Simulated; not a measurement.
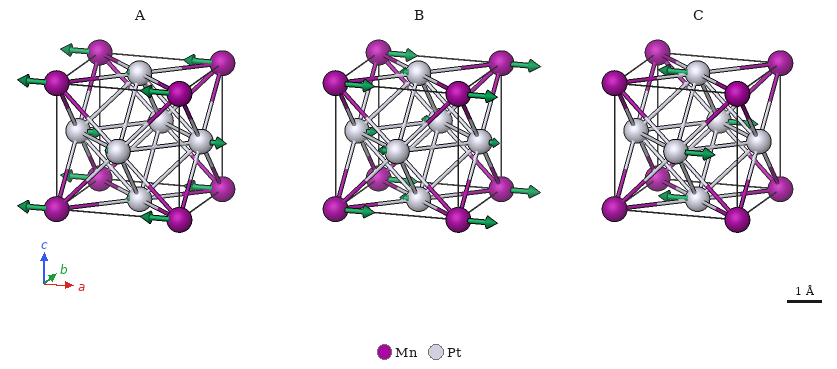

Three optical modes of solid MnPt$_{3}$ at the zone centre, in no order (one member of each degenerate set). Displacements are drawn as green arrows; their common scale and sign are arbitrary. A ball-and-stick model of the cell of the calculation, seen slightly off an axis.

The calculation used DFT LDA, scalar-relativistic, plane waves, PAW. Settings: plane-wave cutoff 420 eV; k-point mesh 12 × 12 × 12; occupations gaussian; smearing width 0.2 eV; collinear spin.

The frequencies depend somewhat on the k-mesh and the smearing.

> Order them from the lowest to the highest frequency (imaginary ones first).

C (126 cm⁻¹), A (176 cm⁻¹), B (211 cm⁻¹). C, T₂u: The Mn atoms stay at rest; all motion is along a; atoms of one kind move against one another, with no net shift of their sublattice. A, T₁u: All motion is along a; the kinetic energy is shared as Pt 55 %, Mn 45 %. B, T₁u: All motion is along a; the kinetic energy is shared as Pt 54 %, Mn 46 %. The crystal is metallic in this run.

The LDA phonon run behind this took 4.2 min of wall time on 2 threads of virtual AMD Turin (Zen 5), with a peak memory of 3.5 GiB. Launch command: `dft run input.yaml --threads 2 --pin off --max-ram 6144MiB --backend cpu --events-out ev --progress --plain --runs-dir out`. The host was shared with other jobs. The program was a development build.
